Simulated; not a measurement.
A structure file:

```
CELL_PARAMETERS angstrom
5.28052 0.00000 0.00000
0.00000 3.05171 0.00000
-0.05872 0.00000 5.06957
ATOMIC_POSITIONS crystal
Li 0.15691 0.50000 0.74432
Li 0.84309 0.50000 0.25568
Li 0.65691 0.00000 0.74432
Li 0.34309 0.00000 0.25568
```

**Work out the structure from the coordinates.**

The element is lithium. Space group C2/m (No. 12), lattice base-centred monoclinic. The cell holds four atoms.

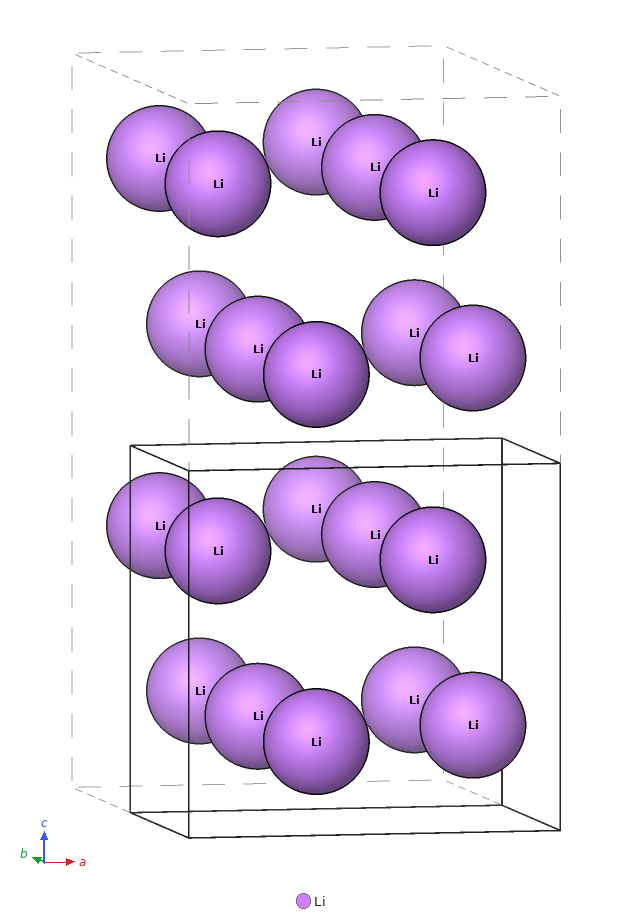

An orthographic spheres-only view of the structure, slightly off an axis. The conventional unit cell (solid box) is repeated to 1×2×2 cells. Colours: lithium purple.

The starting point was a measured structure from the Crystallography Open Database. The cell was then strained or its atoms displaced on purpose. It was run through an electronic-structure code as a DFT input.

The PBE single point behind this (2 atoms in its input) needed 19 s of wall time on one thread (processor not recorded). The program was a development build.
